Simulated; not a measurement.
Structure data:

```cif
data_structure
_symmetry_space_group_name_H-M 'P 1'
_symmetry_Int_Tables_number 1
_cell_length_a 3.9642
_cell_length_b 3.9642
_cell_length_c 5.9843
_cell_angle_alpha 90.000
_cell_angle_beta 90.000
_cell_angle_gamma 90.000
_cell_volume 94.04
loop_
_atom_site_label
_atom_site_type_symbol
_atom_site_fract_x
_atom_site_fract_y
_atom_site_fract_z
_atom_site_occupancy
C1 C 0.00000 0.00000 0.00000 1
C2 C 0.00000 0.50000 0.25000 1
O1 O 0.16434 0.25000 0.12500 1
O2 O 0.75000 0.33566 0.37500 1
O3 O 0.83566 0.75000 0.12500 1
O4 O 0.25000 0.66434 0.37500 1
C3 C 0.50000 0.50000 0.50000 1
C4 C 0.50000 0.00000 0.75000 1
O5 O 0.66434 0.75000 0.62500 1
O6 O 0.25000 0.83566 0.87500 1
O7 O 0.33566 0.25000 0.62500 1
O8 O 0.75000 0.16434 0.87500 1
```

Give a crystallographic description of this input.

Answer. Chemical formula CO₂. Space group: I-42d (No. 122). Lattice: body-centred tetragonal. Atoms per cell: 12 (4 C, 8 O). The polyhedra are CO4 tetrahedra; they share corners. Each C is bonded to four O in a distorted tetrahedral arrangement at 1.40 Å. Each O atom is coordinated by two C in a bent arrangement at 1.40 Å. The bonds build a three-dimensional framework.

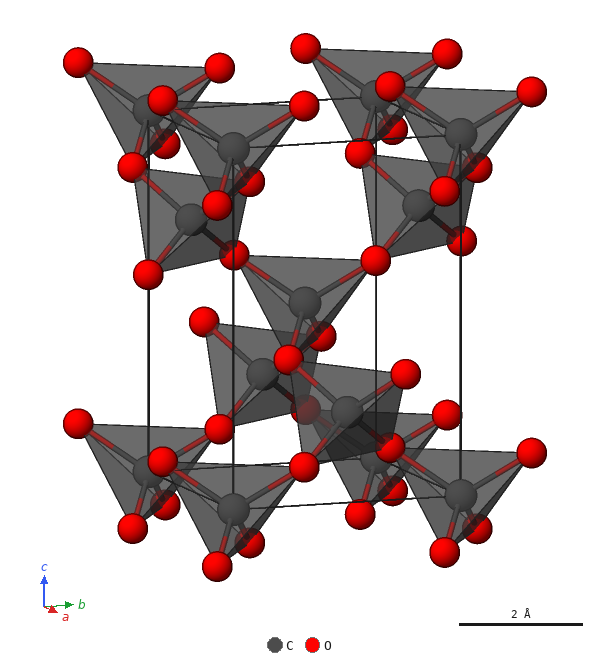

Drawn in the polyhedral manner and seen slightly off an axis. Atoms at the boundary of the conventional unit cell (the box) are drawn once for each face, edge or corner they touch. Some neighbours outside the box are added. Colours: carbon dark grey, oxygen red.

Origin of the cell: a measured structure from the Crystallography Open Database. What is shown is the relaxed result from DFT, PBE, plane waves, PAW.
